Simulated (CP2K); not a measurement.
## TaS$_{2}$: 6 runs along one coordinate

System: TaS$_{2}$ (P-3m1, 3 atoms in the cell).
Method: Kohn-Sham DFT of a periodic cell, PBE, GTH-PBE with UZH-TZVP basis, no spin polarisation (CP2K 2026.2).

The 6 runs differ only in the geometry, by an even scaling of the cell at fixed fractional positions. The structure derives from an entry of the Crystallography Open Database.

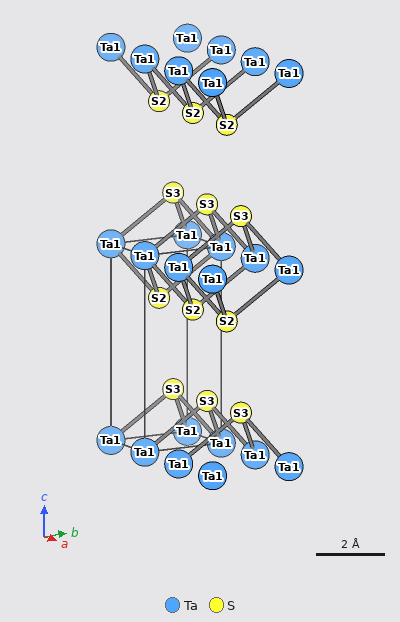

Figure 1. The structure of run 4 (ball-and-stick view of the cell of the calculation, repeated 3 × 1 × 2, seen slightly off an axis; atoms are numbered from 1 in the order of the input).

## Input of run 4
```
&GLOBAL
  PROJECT tas2_eos
  RUN_TYPE ENERGY_FORCE
  PRINT_LEVEL LOW
&END GLOBAL
&FORCE_EVAL
  METHOD QS
  STRESS_TENSOR ANALYTICAL
  &DFT
    BASIS_SET_FILE_NAME BASIS_MOLOPT_UZH
    POTENTIAL_FILE_NAME POTENTIAL_UZH
    WFN_RESTART_FILE_NAME previous-RESTART.kp
    &MGRID
      CUTOFF 450
      REL_CUTOFF 60
      NGRIDS 4
    &END MGRID
    &QS
      METHOD GPW
      EPS_DEFAULT 1.0E-10
    &END QS
    &KPOINTS
      SCHEME MONKHORST-PACK 9 9 5
      GAMMA_CENTERED T
      SYMMETRY T
      SYMMETRY_BACKEND SPGLIB
    &END KPOINTS
    &SCF
      SCF_GUESS RESTART
      EPS_SCF 1.0E-6
      MAX_SCF 100
      ADDED_MOS 15
      CHOLESKY OFF
      EPS_EIGVAL 1.0E-7
      &DIAGONALIZATION ON
        ALGORITHM STANDARD
      &END DIAGONALIZATION
      &MIXING ON
        METHOD BROYDEN_MIXING
        ALPHA 0.4
        BETA 1.5
        NBUFFER 8
      &END MIXING
      &SMEAR ON
        METHOD FERMI_DIRAC
        ELECTRONIC_TEMPERATURE [K] 580.226
      &END SMEAR
    &END SCF
    &XC
      &XC_FUNCTIONAL PBE
      &END XC_FUNCTIONAL
    &END XC
    &PRINT
      &KPOINTS ON
      &END KPOINTS
      &MULLIKEN ON
      &END MULLIKEN
      &MO ON
        ENERGIES T
        OCCUPATION_NUMBERS T
        &EACH
          QS_SCF 0
        &END EACH
        ADD_LAST NUMERIC
      &END MO
    &END PRINT
  &END DFT
  &SUBSYS
    &CELL
      ABC 3.3721860770 3.3721860770 5.8988090780
      ALPHA_BETA_GAMMA 90.0000000000 90.0000000000 119.9999999997
      PERIODIC XYZ
    &END CELL
    &COORD
      SCALED
      Ta  0.0000000000 0.0000000000 0.0000000000
      S   0.6666666667 0.3333333333 0.7500000000
      S   0.3333333333 0.6666666667 0.2500000000
    &END COORD
    &KIND Ta
      BASIS_SET TZVP-MOLOPT-PBE-GTH-q13
      POTENTIAL GTH-PBE-q13
    &END KIND
    &KIND S
      BASIS_SET TZVP-MOLOPT-PBE-GTH-q6
      POTENTIAL GTH-PBE-q6
    &END KIND
    &PRINT
      &ATOMIC_COORDINATES ON
      &END ATOMIC_COORDINATES
      &CELL ON
      &END CELL
    &END PRINT
  &END SUBSYS
  &PRINT
    &FORCES ON
    &END FORCES
    &STRESS_TENSOR ON
    &END STRESS_TENSOR
  &END PRINT
&END FORCE_EVAL
```

Command:
```bash
OMP_NUM_THREADS=1 cp2k.psmp -i tas2_eos.inp -o tas2_eos.out
```

Lattice vectors (Å) and fractional positions of run 4:
```
   3.372186    0.000000    0.000000
  -1.686093    2.920399    0.000000
   0.000000    0.000000    5.898809
Ta  0.000000  0.000000  0.000000
S   0.666667  0.333333  0.750000
S   0.333333  0.666667  0.250000
```

Run 3 has the same physical settings and fractional positions; its lattice vectors (Å) are:
```
   3.327516    0.000000    0.000000
  -1.663758    2.881713    0.000000
   0.000000    0.000000    5.820670
```

## Results, with one run withheld

```tsv
run	volume per atom (Å³)	free energy per atom, from the lowest run given (meV)	pressure (GPa)
1	17.845	122.69	19.17
2	18.225	82.12	15.14
3	18.605	?	?
4	19.364	11.73	5.16
5	19.744	2.79	2.43
6	20.123	0.00	−0.04
```

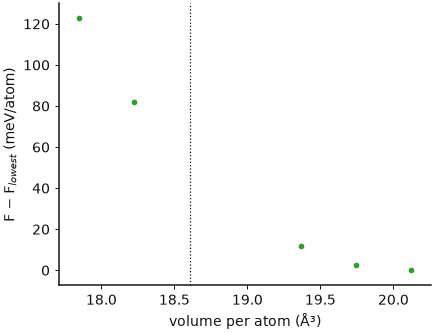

Figure 2. Free energy per atom of the runs given; the dotted line marks run 3.

What should run 3 give?

A cubic polynomial in V^(−2/3) (the Birch–Murnaghan form), fitted to the 5 runs given, misses them by at most 0.01 meV per atom. With x = V^(−2/3) − 0.14031 Å⁻², it reads F = 25.347 + 9920.2 x + 9.7174e+05 x² + 2.0704e+05 x³ (meV per atom). At run 3 it gives 50.65 meV per atom, and the run itself gives 50.66. The slope of the fit gives a pressure −dF/dV of 11.47 GPa there, and the run prints 11.48 GPa. The fit has its minimum at 20.116 Å³ per atom, where V d²F/dV² gives 125 GPa. Cell shape and fractional positions are held, so this is the stiffness under even scaling; the relaxed bulk modulus wasn't computed and can be far lower in a crystal of layers, chains or molecules like this one.

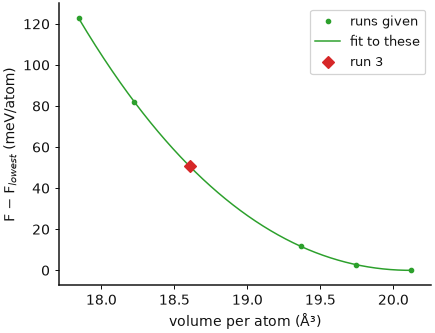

Figure 3. The fit and the withheld run.

## Some lines of the output (run 3)
```
[...]
 CELL| Volume [angstrom^3]:                                            55.814101
 CELL_REF| Volume [angstrom^3]:                                        55.814101
                        Smear method:                                FERMI_DIRAC
  Step     Update method      Time    Convergence         Total energy    Change
  Fermi energy:                                                 0.30351385115264
  Total energy:                                               -78.71429376298423
  Total energy (extrapolated to T->0):                        -78.71402874467069
 MO| E(Fermi):            0.303514 a.u.          8.259032 eV
```

Notes: Spin–orbit coupling is left out, which matters for Ta. The cell holds an odd number of electrons but the run has no spin polarisation.

Cost: 6 timed runs behind this (PBE single point; inputs of 3 atoms) needed 35 to 43 s of wall time each (median 38 s), on one thread of Arm Neoverse V1. The hosts were shared, so the times are rough.
